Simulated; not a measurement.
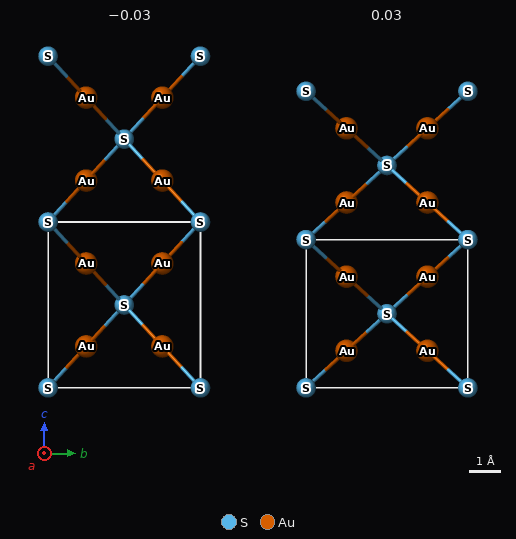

Crystalline Au$_{2}$S (set up in Pn-3m), under biaxial strain in the a–b plane (c relaxed, atoms fixed by symmetry), with energies (extrapolated to zero smearing) counted from the relaxed crystal, which is the row at zero. The picture shows the first and the last member. Style: ball-and-stick. Shown: the cell of the calculation, repeated 1 × 1 × 2 with one cell outlined, along the a axis.

Computed with an electronic-structure code: DFT PBEsol, scalar-relativistic, plane waves, PAW. (plane-wave cutoff 420 eV; k-point mesh 6 × 6 × 6; occupations gaussian; smearing width 0.02 eV; no spin polarisation; force threshold 0.008 eV/Å)

```
strain  energy (meV/atom)  a (Å)  c (Å)  band gap (eV)
 −0.03               1.80  5.080  5.527           1.57
 −0.02               0.85  5.132  5.431           1.68
 −0.01                  ?      ?      ?              ?
   0.0               0.00  5.237  5.237           1.91
  0.01               0.26  5.289  5.138           1.76
  0.02               1.10  5.342  5.040           1.61
  0.03               2.62  5.394  4.942           1.47
```

**One row is withheld. What does the calculation give there?**

A parabola through three neighbouring rows (−0.03, −0.02, 0.0) gives, with Lagrange weights, (−0.3333)(1.80) + (1.0000)(0.85) + (0.3333)(0.00) = 0.25 meV/atom. The calculation gives 0.23 meV/atom (a = 5.184 Å, c = 5.333 Å). The estimate is 0.02 meV/atom too high. For the gap a parabola through the rows −0.03, −0.02, 0.0 gives 1.79 eV, and the calculation 1.80 eV (semilocal gaps, lower than measured ones as a rule). From the first member to the last: Au–S 2.266 → 2.272 Å.

The whole series:

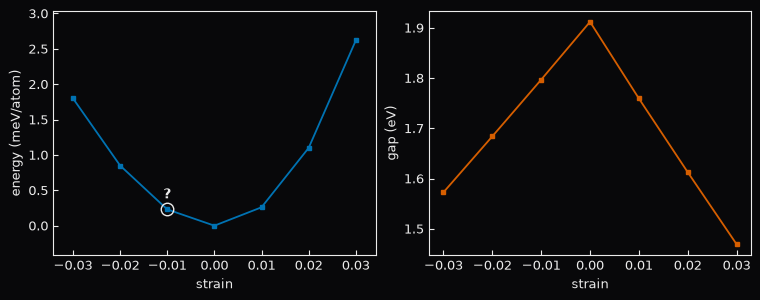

Whether another phase lies lower wasn't checked.

Wall times with 6 atoms in the input, where recorded: PBEsol single point, 6.2 s on one thread of Arm Neoverse V2; PBEsol cell relaxation (6 runs), 65 to 86 s each on one thread of Arm Neoverse V1. Launch command: `dft run input.yaml --threads 1 --pin off --max-ram 2560MiB --backend cpu --events-out ev --progress --plain --runs-dir out`. This isn't a like-for-like benchmark. The hosts were shared, so the times are rough. The program was a development build.
